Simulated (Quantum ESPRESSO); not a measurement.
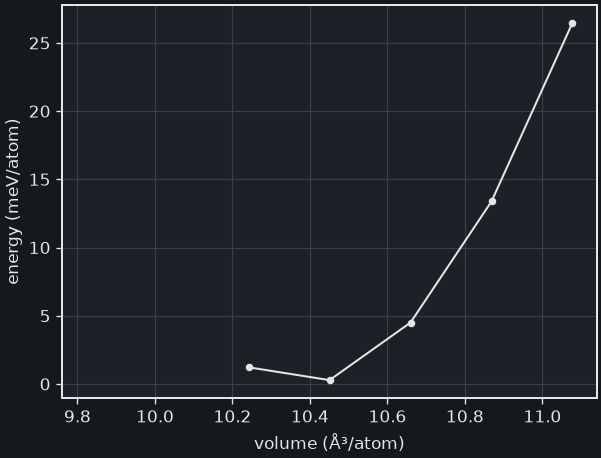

The plot gives the computed energy against volume for AlN, space group P6_3mc (No. 186).

Cell as given: a = 3.113 Å, b = 3.113 Å, c = 4.981 Å, α = 90.00°, β = 90.00°, γ = 120.00°; 4 atoms.

Method: plane-wave DFT, no spin polarisation; energies at scaled volumes of the given cell, shape and fractions fixed, counted from the fit's minimum, third-order Birch-Murnaghan fit (Quantum ESPRESSO 7.5). Level: PBE with D4.

k mesh 10×10×6; occupations Fermi–Dirac; smearing width 0.05 eV; potentials PseudoDojo 0.4.1 SR PBE standard; wave cutoff 1143 eV; density cutoff 4572 eV.

The points at volume 9.82 Å³/atom and 10.03 Å³/atom are left out of the plot. What values does the calculation give there?

```tsv
volume (Å³/atom)	energy (meV/atom)
9.82	20.76
10.03	7.85
```

Caveats: the atomic fractions, and in a volume scan the shape, are frozen while scaling, which makes layered, chain and framework solids too stiff.

Cost: the PBE+D4 equation of state behind this (4 atoms in its input) took 6.5 min on one thread of Arm Neoverse V1. The host was shared with other jobs, which can slow a run.
